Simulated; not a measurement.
```
Hf S
1.0
     3.68756    0.00000    0.00000
    -1.84378    3.19352    0.00000
     0.00000    0.00000    6.13525
Hf S
1 2
Cartesian
  0.0000 0.0000 0.0000
  0.0000 2.1290 1.4482
  1.8438 1.0645 4.6870
```

Space group P-3m1; a structure from a database of computed crystals, not necessarily the ambient phase; not relaxed (largest force 0.7 eV/Å); computed pressure about −7 GPa in this cell.

These are results of an electronic-structure code, Kohn-Sham DFT of a periodic cell, LDA, built-in PAW, not measurements.

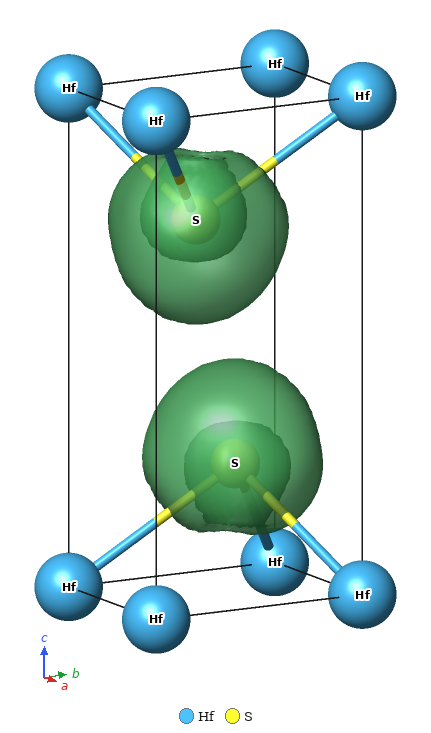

HfS$_{2}$. Isosurface of the ELF at 0.8 (green), seen slightly off an axis. Core shells and regions of very low density are left out. Sticks mark near contacts.

In a PAW calculation such maps are meaningful between the atoms, not at the nuclei.

**What do the ELF domains correspond to?**

The ELF exceeds this value in two regions wrapped around S (the valence shell of each), counted in one cell of 3 atoms. Regions shared between cells count once. Along the contacts the grid gives the following. Hf–S (2.57 Å): the ELF peaks at about 0.85 in the valence shell of S, 0.8 Å from its nucleus, and is about 0.40 at the midpoint.

Time and hardware: a run of the LDA single point behind this (3 atoms in its input) took 3.2 s of wall time on one thread of Intel Xeon at 2.3 GHz, with a peak memory of 0.38 GiB. Command: `dft run input.yaml --threads 1 --pin off --max-ram 3584MiB --backend cpu --events-out ev --progress --plain --runs-dir out`. The host was shared with other jobs. The program was a development build.
